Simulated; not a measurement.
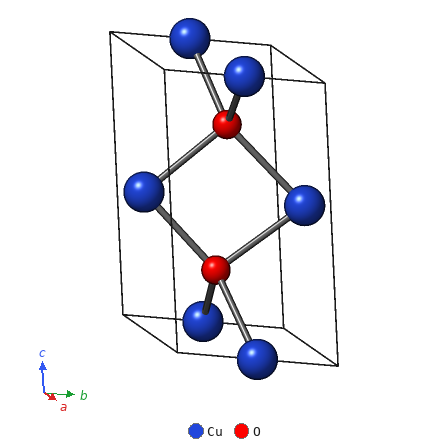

System: CuO, space group Cc (No. 9). The picture shows the cell.

Structure:
```
CELL_PARAMETERS angstrom
2.34465 -1.71340 0.00000
2.34465 1.71340 0.00000
-0.86055 0.00000 5.05944
ATOMIC_POSITIONS crystal
Cu 0.00320 0.49680 0.00000
Cu 0.49680 0.00320 0.50000
O 0.57140 0.40560 0.25370
O 0.40560 0.57140 0.75370
```

Method: several magnetic starts of one crystal ranked at fixed atoms, signs over the magnetic atoms (u up, d down); plane-wave DFT of a periodic cell, U on orthogonalised atomic d orbitals. Level: PBEsol. Hubbard U_eff: Cu 4 eV.

- cell charge: 0 e
- exact exchange fraction: 0
- potentials: PAW default
- wave cutoff: 420 eV
- k mesh: 16x16x8
- occupation rule: Gaussian
- occupation width: 0.05 eV

What does the calculation give for the energy above the lowest of each magnetic start? The cases: non-magnetic; parallel large.

Among these starts the lowest is parallel large; non-magnetic is 9.848 meV/atom higher.

| magnetic start | energy above the lowest (meV/atom) | largest site moment (μB) | final order |
| --- | --- | --- | --- |
| non-magnetic | 9.848 | 0.000 | non-magnetic |
| parallel large | 0.000 | 0.558 | ferromagnetic |

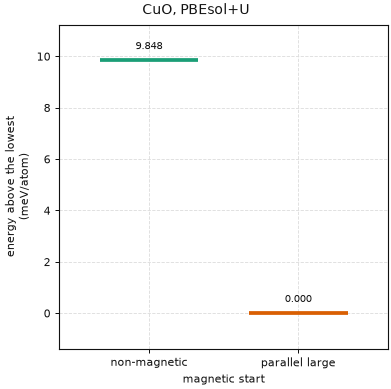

Caveats: filled bands differ between k-points; the state may not be the lowest.

Run times: of two timed runs behind this (PBEsol+U single point; inputs of 4 atoms), the shorter took 1.8 min of wall time and the longer 5.3 min, on one thread of Arm Neoverse V1. Launch command: `dft run input.yaml --threads 1 --pin off --max-ram 2560MiB --backend cpu --events-out ev --progress --plain --runs-dir out`. The hosts were shared, and the program was a development build.
